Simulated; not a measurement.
System: SiNi, space group P2_13 (No. 198).

Starting cell:
```yaml
crystal:
  lattice:
    - [4.46798, 0.00000, 0.00000]
    - [0.00000, 4.46798, 0.00000]
    - [0.00000, 0.00000, 4.46798]
  atoms:
    - { symbol: Si, position: [0.84646, 0.84646, 0.84646] }
    - { symbol: Si, position: [0.65354, 0.15354, 0.34646] }
    - { symbol: Si, position: [0.34646, 0.65354, 0.15354] }
    - { symbol: Si, position: [0.15354, 0.34646, 0.65354] }
    - { symbol: Ni, position: [0.14899, 0.14899, 0.14899] }
    - { symbol: Ni, position: [0.35101, 0.85101, 0.64899] }
    - { symbol: Ni, position: [0.64899, 0.35101, 0.85101] }
    - { symbol: Ni, position: [0.85101, 0.64899, 0.35101] }
```

Displacement pattern for amplitude 1 (x, y, z for each atom, in the order of the cell):
| atom | x | y | z |
| --- | --- | --- | --- |
| Si1 | −0.15 | 0.46 | −0.31 |
| Si2 | 0.15 | −0.46 | −0.31 |
| Si3 | −0.15 | −0.46 | 0.31 |
| Si4 | 0.15 | 0.46 | 0.31 |
| Ni5 | 0.41 | −0.82 | 0.41 |
| Ni6 | −0.41 | 0.82 | 0.41 |
| Ni7 | 0.41 | 0.82 | −0.41 |
| Ni8 | −0.41 | −0.82 | −0.41 |

Computed with an electronic-structure code: a normal mode of the cell frozen into a crystal at growing amplitude, by plane-wave density functional theory with PAW datasets, free energies less that of the undisturbed cell; scalar-relativistic. Level: PBEsol, no spin polarisation.

wave cutoff 420 eV; k mesh 10×10×10; occupations Gaussian; smearing width 0.15 eV; k shift (0, 0, 0) (mesh steps); start relaxed.

What does the calculation give for the energy change and force along the mode against mode amplitude? The mode amplitude takes the values −0.200, −0.150, −0.100, −0.050, 0.000, 0.050, 0.100, 0.150, 0.175, 0.200 Å.

The energy rises on both sides of the starting structure, which is therefore a minimum along this path. The energy change is 240.4 meV/cell at mode amplitude −0.200 Å and 293.2 meV/cell at 0.200 Å; the lowest computed point is at mode amplitude 0.000 Å (0.0 meV/cell), in a single well. The force along the mode falls from 2.25 eV/Å at mode amplitude −0.200 Å to −3.04 eV/Å at 0.200 Å, and changes sign near 0.000 Å. The harmonic force constant k (E = k x²/2 near the start) is 13.6 eV/Å².

```csv
"mode amplitude, largest move (Å)",energy change (meV/cell),force along the mode (eV/Å)
-0.200,240.4,2.25
-0.150,139.7,1.77
-0.100,64.2,1.24
-0.050,16.5,0.65
0.000,0.0,0.00
0.050,17.4,-0.70
0.100,70.9,-1.44
0.150,162.1,-2.21
0.175,222.5,-2.62
0.200,293.2,-3.04
```

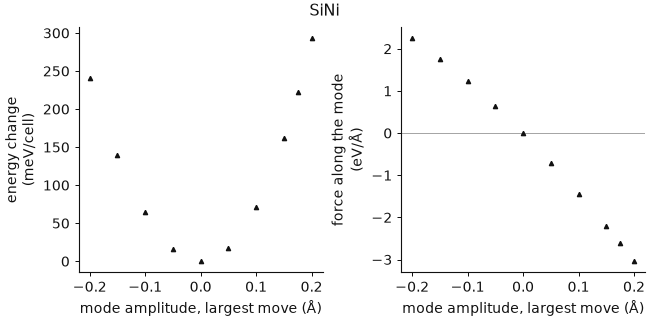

Note: no spin polarisation, a magnetic state may lie lower.

Run times: 10 of the runs behind this (PBEsol single point; inputs of 8 atoms) needed 14 to 56 s of wall time each (median 42 s), on 2 threads of virtual AMD Turin (Zen 5). Launch command: `dft run input.yaml --threads 2 --pin off --max-ram 5120MiB --backend cpu --events-out ev --progress --plain --runs-dir out`. The hosts were shared with other jobs. The program was a development build.
